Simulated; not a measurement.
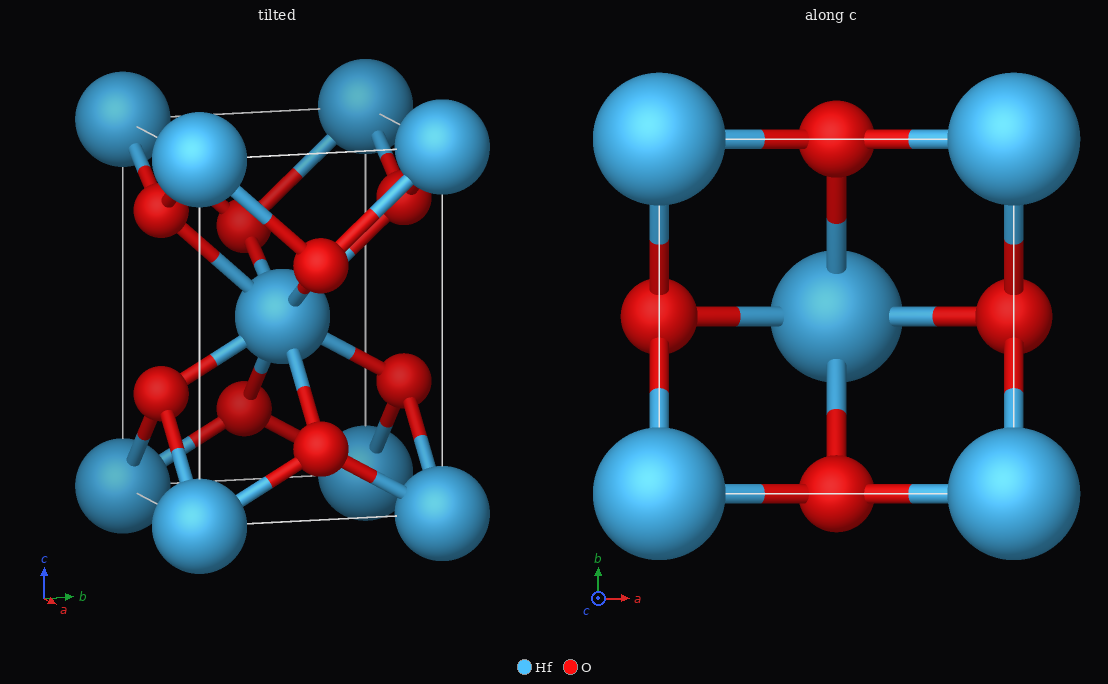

Structure drawing (ball-and-stick), viewed slightly off an axis and along the c axis. The lines enclose the conventional unit cell; boundary atoms appear with their images. Cell: a = 3.60 Å, b = 3.60 Å, c = 5.26 Å, α = 90.00°, β = 90.00°, γ = 90.00°.

The starting point was a structure listed in the Materials Project. Earlier steps of the study may have refined or changed the cell and positions. A calculation with the program used it as input.

> Notes on the structure:

Formula: HfO$_{2}$. It is primitive tetragonal, space group P4_2/nmc (No. 137). With Z = 2, the cell contains 2 Hf, 4 O. Hf is linked to eight O in a distorted cubic arrangement at about 2.1 to 2.4 Å. Each O is bonded to four Hf in a distorted tetrahedral arrangement at about 2.1 to 2.4 Å. Some metal-metal contacts may not be counted. The bonds build a three-dimensional framework.

Theory: DFT PBEsol, scalar-relativistic, plane waves, PAW. Numerical settings: E_cut = 420 eV, the zone sampled with 6×6×4 points, Gaussian smearing of 0.02 eV, no spin polarisation.

> Metal or not?

An insulator at this level, with a gap of 4.55 eV, indirect.

> Give the Bader charge of each element.

Hf +2.63 e; O -1.32 e.

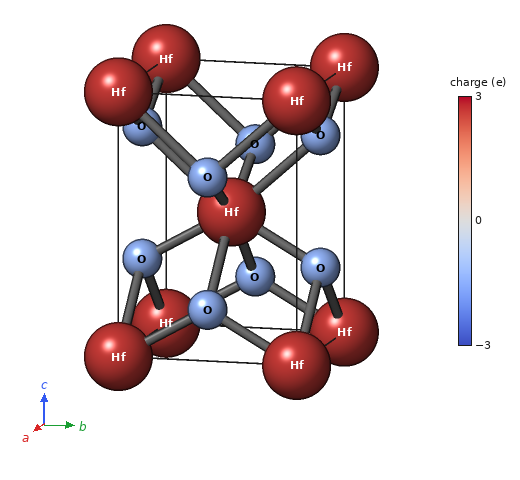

The atoms coloured by those charges. The run's cell of 6 atoms is drawn.

> Is this an equilibrium geometry for the method given?

No. The largest force is 0.05 eV/Å, on O. The pressure is -7.5 GPa, so the cell would contract.

Run time: a run of the PBEsol single point behind this (6 atoms in its input) took 28 s on 2 threads of Arm Neoverse V2, with a peak memory of 0.5 GiB. Launch command: `dft run input.yaml --threads 2 --pin off --max-ram 5120MiB --backend cpu --events-out ev --progress --plain --runs-dir out`. The host was shared, and the program was a development build.
